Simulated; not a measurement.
## Single-point calculation, with input and output: TaC

- system: TaC (slab, 4 atoms in the cell)
- method: DFT r2SCAN, scalar-relativistic, plane waves, PAW, no spin polarisation

The structure derives from an entry of the Crystallography Open Database. It belongs to a series of runs on one base structure; here: repeats removed: 3. Figures and captions count atoms from 1; the log counts them from 0 in places.

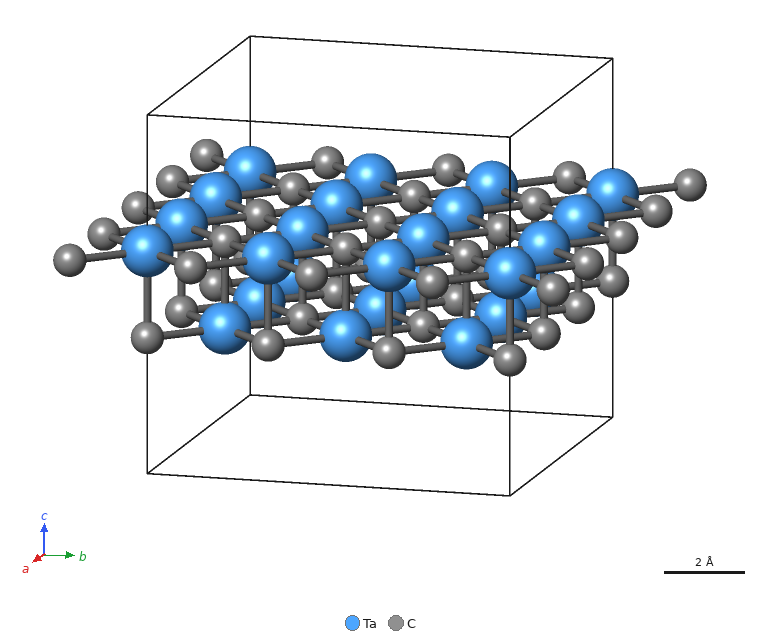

*The structure (ball-and-stick view of the 3 × 3 repeat of the cell, with the vacuum cut short, seen slightly off an axis; bonded neighbours outside the cell are drawn too).*

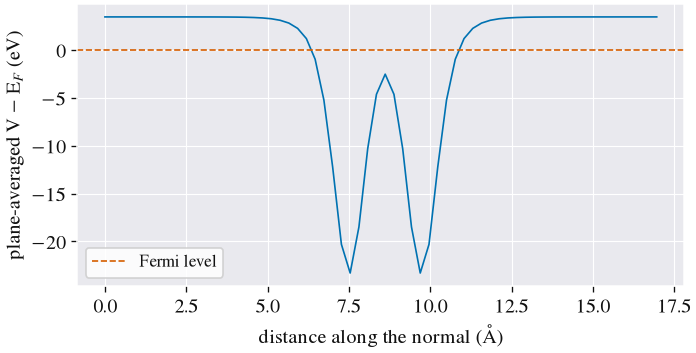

*Plane average of the electrostatic potential energy of an electron across the cell, from the Fermi level.*

The vacuum level lies 3.46 eV above the Fermi level.

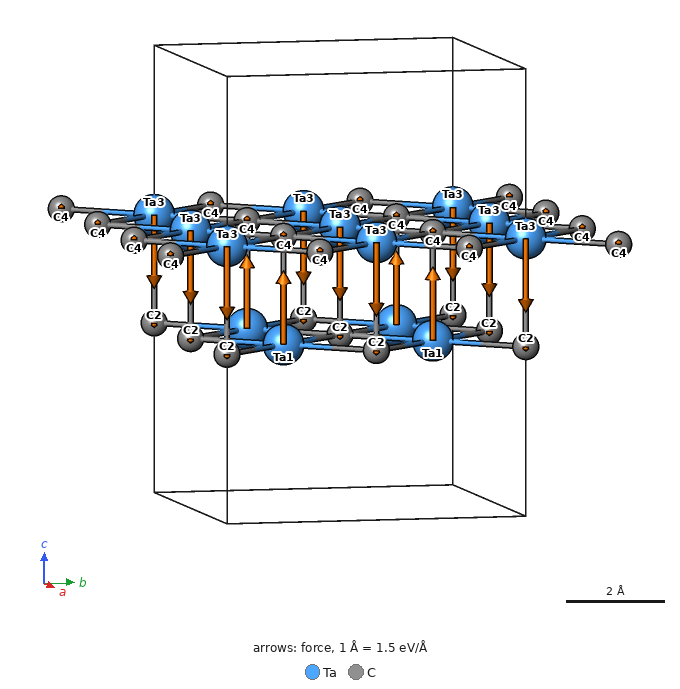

*Forces on the atoms as orange arrows (ball-and-stick view of the 2 × 2 repeat of the cell, with the vacuum cut short, seen slightly off an axis; bonded neighbours outside the cell are drawn too; atoms are numbered from 1 in the order of the input).*

The largest act on Ta1, Ta3 (2.32 eV/Å). The geometry is not a stationary point of this energy.

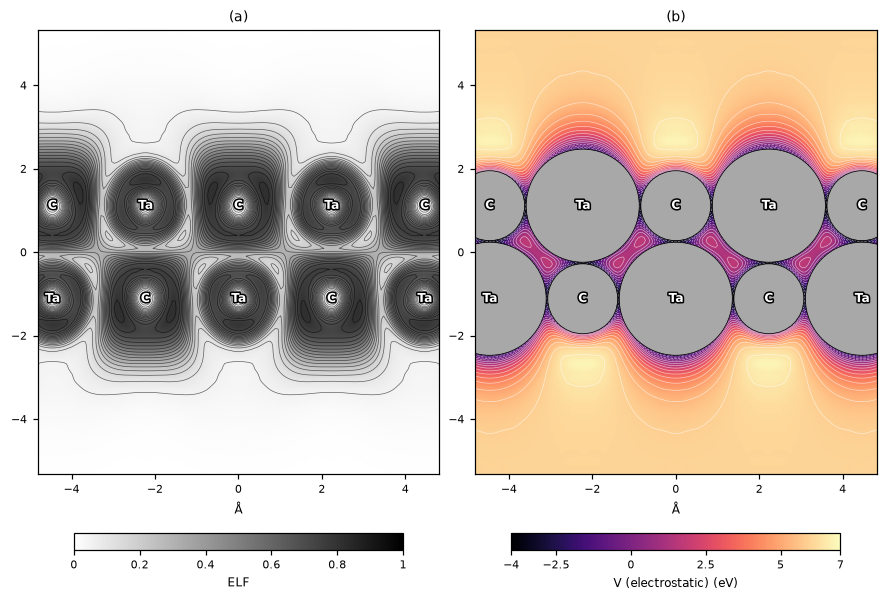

*(a) ELF; (b) electrostatic potential (local pseudopotential plus Hartree) felt by an electron on the (110) plane of the calculation cell, a cut from vacuum to vacuum. Grey discs, where drawn, cover atomic cores.*

Ta–C (2.23 Å): the ELF is about 0.25 at the midpoint; no shared pair; the contact is polar. The strong features right at Ta lie inside the PAW spheres (semicore, d or f shells) and say nothing about bonding. The fields are those of the smooth PAW valence density.

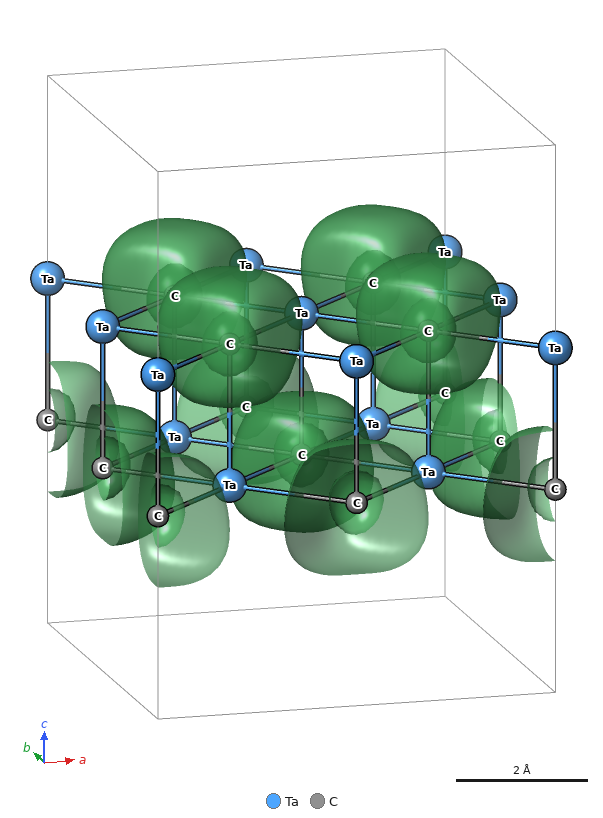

*Isosurface of the ELF at 0.6 (green), seen slightly off an axis. Core shells and regions of very low density are left out. Sticks mark near contacts.*

Counts are for one cell; the picture repeats the cell along the surface. Along the contacts the grid gives the following. Ta–C (2.23 Å): the ELF is about 0.25 at the midpoint (a polar contact without a shared pair, in a metal).

The input that produced these results follows, with the program's output.

The input:
```yaml
crystal:
  lattice:
    - [3.1550454407, 0.0, 0.0]
    - [0.0, 3.1550454407, 0.0]
    - [0.0, 0.0, 17.2309540261]
  atoms:
    - { symbol: Ta, position: [0.5, 0.5, 0.4352631891] }
    - { symbol: C, position: [0.0, 0.0, 0.4352631891] }
    - { symbol: Ta, position: [0.0, 0.0, 0.5647368109] }
    - { symbol: C, position: [0.5, 0.5, 0.5647368109] }
basis:
  ecutwfc: 500
kpoints:
  mp_grid: { grid: [11, 11, 1] }
hamiltonian:
  xc: r2scan
scf:
  occupations: { method: gaussian, width: 0.1 }
  max_iter: 78
output:
  forces: true
  stress: true
  eigenvalues: true
  write_density: true
  write_potential: true
  elf: true
  volumetric_format: npy
efield:
  axis: 3
  dipole_correction: true
  ramp_width: 0.04
```

Run as:
```bash
dft run input.yaml --threads 1 --pin off --max-ram 2560MiB --backend cpu --events-out ev --progress --plain --runs-dir out
```

What the program printed:
```
Engine: dft, x86_64-unknown-linux-gnu
Pseudopotentials: kind: paw
Pseudopotential: Ta, paw, valence charge 13, recommended cutoff 500 eV (meta_gga), Ta.paw
Pseudopotential: C, paw, valence charge 4, recommended cutoff 500 eV (meta_gga), C.paw
Functional definition: r2SCAN
  parameter k0 = 0.174
  parameter k1 = 0.065
  parameter a1 = 4.9479
  exchange = r2scan_x(k0 = k0, k1 = k1, a1 = a1)
  correlation = r2scan_c
Crystal: 4 atoms, lattice volume = 171.522 Å³
Basis set: ecut = 500 eV, 4331 PW (Γ), exchange–correlation on 96×96×512 points (64 copies of the dense FFT grid, shifted against one another)
Bands: 21, of which v1, the nominal top of the filled ones, is band 17 counted from 1 (16 counted from 0)
Symmetry: 8 space group operations
k-points: 21 of 121
Non-local potential: Ta, projectors of the file, l = 0: 3, l = 1: 2, l = 2: 2, l = 3: 1
Non-local potential: C, projectors of the file, l = 0: 2, l = 1: 2, l = 2: 1
PAW form: soft (Blöchl's): semilocal exchange-correlation on the pseudo side does not see the compensation charge
PAW frozen core: Ta, regenerated for the run's functional (the file was generated under x = pbe(κ = 0.804, μ = 0.2195149727645171), c = pbe(β = 0.06672455060314922))
PAW frozen core: C, regenerated for the run's functional (the file was generated under x = pbe(κ = 0.804, μ = 0.2195149727645171), c = pbe(β = 0.06672455060314922))
PAW one-centre angular grid: Ta, 590 points (default); XC on 160 Gauss nodes
PAW one-centre angular grid: C, 302 points (default); XC on 239 of its mesh's 2573 points in the sphere
Initial density: superposition of atomic densities (neutral atoms: chi_scale 0, normalization atom), corrected by the library's trained network
Initial wavefunctions: pseudopotential atomic-orbital guess
Functional: x = r2scan, c = r2scan; τ floored in thin density (d = 2e-4 eV/Å³)
SCF iter   1: F=—  HF=-20392.102990 eV  |F-HF|=—  |Δ(HF+E_count)|=         —  Δρ=5.03e-3  dr2=9.19e-2  dr2_τ=2.35e-1  ethr=1.77e-3  p=0.000 e·Å  D=3.06e-14 V/Å  ΔV_dip=-0.00 eV  dr2_dipole=5.57e-8  V_vac-E_F(+/−)=3.90/3.90 eV  ⟨swp⟩=7.1  Hψ=2469  notcnv=0
efield: sawtooth ramp at fractional position 0.9800 (placed from the atoms, in the widest stretch of the axis that holds none; the zero of the levels goes with the place), width 0.0400; the density the first Hamiltonian is built on has a dipole p = 0.000 e·Å; the dipole correction subtracts the counter field D = 3.06e-14 V/Å, which shifts the + side's vacuum level by -0.00 eV against the − side's; the planar-averaged density in the ramp window peaks in size at 9.3e-5 e/Å³
preconditioner: auto → LDOS  [metal: Δε(μ)=0.075 eV  Ē_g=7.478 eV  σ=0.100 eV  W_gap=0.40  n_scr=22 (ndim 8)  ℏωp=12.0 eV  f_vac=0.621  D(μ)=1.97/eV (n_scr^D=6)  β→1.0]
SCF iter   2: F=—  HF=-20392.164852 eV  |F-HF|=—  |Δ(HF+E_count)|=   6.19e-2  Δρ=2.21e-3  dr2=2.00e-2  dr2_τ=7.79e-4  ethr=2.70e-4  p=0.000 e·Å  D=1.50e-5 V/Å  ΔV_dip=-0.00 eV  dr2_dipole=2.27e-8  V_vac-E_F(+/−)=3.66/3.66 eV  ⟨swp⟩=2.7  Hψ=999  notcnv=0  defer=3
SCF iter   3: F=—  HF=-20392.164263 eV  |F-HF|=—  |Δ(HF+E_count)|=   5.89e-4  Δρ=9.86e-4  dr2=5.88e-3  dr2_τ=2.67e-4  ethr=5.87e-5  p=0.000 e·Å  D=1.34e-5 V/Å  ΔV_dip=-0.00 eV  dr2_dipole=7.71e-9  V_vac-E_F(+/−)=3.62/3.62 eV  ⟨swp⟩=2.0  Hψ=812  notcnv=0  defer=3
SCF iter   4: F=—  HF=-20392.163933 eV  |F-HF|=—  |Δ(HF+E_count)|=   3.30e-4  Δρ=3.89e-4  dr2=1.11e-3  dr2_τ=1.22e-5  ethr=1.73e-5  p=0.000 e·Å  D=8.79e-6 V/Å  ΔV_dip=-0.00 eV  dr2_dipole=1.55e-9  V_vac-E_F(+/−)=3.55/3.55 eV  ⟨swp⟩=2.0  Hψ=605  notcnv=0  defer=3
SCF iter   5: F=—  HF=-20392.163998 eV  |F-HF|=—  |Δ(HF+E_count)|=   6.51e-5  Δρ=1.29e-4  dr2=2.42e-4  dr2_τ=4.35e-6  ethr=3.28e-6  p=0.000 e·Å  D=4.38e-6 V/Å  ΔV_dip=-0.00 eV  dr2_dipole=1.85e-12  V_vac-E_F(+/−)=3.50/3.50 eV  ⟨swp⟩=2.0  Hψ=595  notcnv=0  defer=3
SCF iter   6: F=—  HF=-20392.163993 eV  |F-HF|=—  |Δ(HF+E_count)|=   4.46e-6  Δρ=8.86e-5  dr2=3.45e-5  dr2_τ=1.84e-6  ethr=7.11e-7  p=0.000 e·Å  D=2.00e-6 V/Å  ΔV_dip=-0.00 eV  dr2_dipole=6.10e-12  V_vac-E_F(+/−)=3.47/3.47 eV  ⟨swp⟩=2.1  Hψ=650  notcnv=0  defer=3
SCF iter   7: F=—  HF=-20392.163958 eV  |F-HF|=—  |Δ(HF+E_count)|=   3.57e-5  Δρ=1.92e-5  dr2=5.90e-7  dr2_τ=7.06e-8  ethr=1.01e-7  p=0.000 e·Å  D=3.28e-7 V/Å  ΔV_dip=-0.00 eV  dr2_dipole=3.21e-13  V_vac-E_F(+/−)=3.46/3.46 eV  ⟨swp⟩=2.1  Hψ=669  notcnv=0  defer=3
SCF iter   8: F=-20392.163958 eV  HF=-20392.163958 eV  |F-HF|=4.00e-8  |Δ(HF+E_count)|=   7.25e-7  Δρ=5.92e-6  dr2=9.69e-8  dr2_τ=9.18e-9  ethr=2.94e-10  p=0.000 e·Å  D=1.48e-7 V/Å  ΔV_dip=-0.00 eV  dr2_dipole=4.78e-12  V_vac-E_F(+/−)=3.46/3.46 eV  ⟨swp⟩=16.1  Hψ=4419  notcnv=0
SCF 1 converged in 8 iterations: F = -20392.163958 eV  dr2 = 9.69e-8
  greatest PAW one-centre occupation: 0.998 electrons in one spin orbital (limit 2), on the Ta atom at site 0 (counted from 0), in its partial waves of l = 0
WARN: The output density's exchange-correlation potential varies sharply where the density is thin. Do not read a vacuum level from v_tot or v_xc, or from such a field of the output density. On a cell that repeats whose density bears no net charge and no dipole along the vacuum's axis use v_es (v_loc + v_h of the components); under efield.dipole_correction with no amplitude use v_es + v_field, which holds any external_charges[].barrier, or the levels of the report's work_function block, which leave it out; under a non-zero efield.amplitude the vacuum is tilted and has no level; on a cell that repeats and bears such a dipole with no correction it is tilted too, and efield.dipole_correction with no amplitude gives each side of its ramp a level where efield: is served; in a cell that repeats whose density bears a net charge (total_charge, or a fill off its count) it is curved and has none; of a slab under crystal.periodic whose density bears no net charge use v_es, which has a level on each side, short of where the two are joined; of another it falls or rises all the way out and has none; of a slab beside external_charges read slab_vacuum_level instead, which it has where they leave it neutral. The grid or the basis barely resolves most such structure, and the values can differ between equally converged runs; as a rule a tighter scf.convergence.dr2_threshold does not remove it. Where the density itself ripples (under the LDA too) a higher basis.ecutwfc lessens it. The files hold the spikes' plane waves up to the density's cutoff. Files: v_tot_of_output_density and the like, and their columns of v_z.tsv (output.write_potential); v_xc_of_output_density and the like, and their columns of v_comp_z.tsv (output.write_potential_components). Measured: with its Gaussian average of σ = 0.25 Å subtracted twice, the exchange-correlation potential is over 0.1 eV at 6892 of the grid points where the equally averaged density (valence and model cores) is under 1e-3 e/Å³, and 2.59 eV at the most among them, at an averaged density of 5.1e-7 e/Å³. The input density's (outcome.potential() and, of a run that writes arrays, v_tot and v_xc) is over 0.1 eV, so measured, at 4346 points of its own thin density, 0.969 eV at the most. See output.write_potential in the manual, Limitations
SCF converged after 8 iterations
Free energy (F): -20392.163958 eV
Harris-Foulkes:  -20392.163958 eV  (|F-HF|=4.00e-8)
Internal energy: -20392.153013 eV  (E = F + TS)
E sigma→0 (E₀):  -20392.158486 eV
Entropy (-TS):   -0.010946 eV (-2.736 meV/atom)
Fermi energy:    2.579441 eV
Dipole field:    D = 0.000003 V/Å  (p = 0.000003 e·Å, saw-weighted, corrected)
Work function:   Φ+ = 3.4602 eV   Φ− = 3.4602 eV
Levels:          The Fermi level and band energies are counted from a zero that moves with the ramp; work functions are not
--- Per-component energies (eV) ---
  E_band       = -730.938651
  E_kinetic    = 901.978819
  E_local      = -18564.173316  (includes V_loc(G=0)·N_el)
  E_nonlocal   = 80.469163
  E_hartree    = 8822.395597
  E_xc         = -500.650177
  E_vxc        = -570.133245  (∫ρ·V_xc dr)
  E_paw        = -17046.215349  (= ΣΔE_a)
  E_vpaw       = -252.725822  (= ΣTr[D̂ρ^β])
  E_aug_tail   = 0.000170  (compensation charges beyond the density's cutoff)
  E_vtau       = 28.881273  (kinetic-family band-sum trace: ∫τ·v_τ [+ j·A + Jᵃ·Aᵃ] dr)
  E_efield     = 0.000000  (sawtooth field / dipole correction)
  E_vefield    = 0.000000  (∫n·V_field dr)
  E_ewald      = 5915.604188
  E_core_change = -1.562108  (= ΣΔE_core)
  E_smearing   = -0.010946  (= −TS)
  E_closure    = 0.000000  (closes the sum)
  Σ components = -20392.163958   (vs F -20392.163958, Δ=0.00e0)
--- Forces (eV/Å), atoms counted from 1 ---
  atom   1  Ta     0.00000000     0.00000000     2.32174582
  atom   2  C     -0.00000000     0.00000000    -0.16946846
  atom   3  Ta     0.00000000     0.00000000    -2.32174424
  atom   4  C      0.00000000     0.00000000     0.16946830
  max |Σ_I F_I| component: 1.42e-6 eV/Å
--- Stress (GPa, compression-positive) ---
       -6.401545       0.000000      -0.000000
        0.000000      -6.401545       0.000000
       -0.000000       0.000000      -4.485861
  P = ⅓ Tr σ = -5.7630 GPa (-57.630 kbar)
--- Band table (eV; the first three rows and the last of 21) ---
  k-point 0: bands = ["-67.9553", "-67.9231", "-34.1122", "-33.7921", "-33.6527", "-33.6527", "-33.5276", "-33.5276", "-11.3726", "-10.1326", "-1.5613", "-1.1189", "-0.7281", "0.8912", "0.9474", "0.9474", "2.1190", "2.1190", "2.2070", "3.9710", "3.9710"]
  k-point 1: bands = ["-67.9534", "-67.9225", "-34.1066", "-33.8102", "-33.6663", "-33.6462", "-33.5577", "-33.5261", "-11.2207", "-9.9956", "-1.6110", "-1.3903", "-0.8783", "0.4093", "0.5440", "1.2472", "1.3107", "2.1077", "2.5962", "3.7104", "3.7994"]
  k-point 2: bands = ["-67.9481", "-67.9210", "-34.0930", "-33.8679", "-33.6940", "-33.6351", "-33.6283", "-33.5228", "-10.7841", "-9.6069", "-2.2623", "-1.7555", "-0.9431", "-0.6671", "-0.3173", "0.0119", "2.1072", "2.4689", "3.2293", "3.5357", "3.6816"]
  k-point 20: bands = ["-67.9082", "-67.9075", "-34.0007", "-33.9936", "-33.8931", "-33.8803", "-33.8027", "-33.7954", "-9.5523", "-9.5306", "-2.1438", "-1.9438", "-0.3569", "0.0099", "0.0386", "0.1775", "1.2151", "1.3636", "4.9270", "4.9978", "6.0062"]
```

Summary:

- outcome: converged
- electrons treated: 34
- free energy: −20392.1640 eV
- work function, top face: 3.46 eV
- work function, bottom face: 3.46 eV
- Fermi energy: 2.579 eV
- gap on the k-point mesh: none (metallic)
- work function (upper face): 3.46 eV
- largest force (length of the vector): 2.322 eV/Å
- hardware: 1 thread of Intel Xeon @ 2.70GHz, 189 GiB of memory available, shared host
- wall time: 20 s
- peak memory: 0.68 GiB

The program warns: the exchange-correlation potential is rough where the density is thin. Spin–orbit coupling is left out, which matters for Ta.
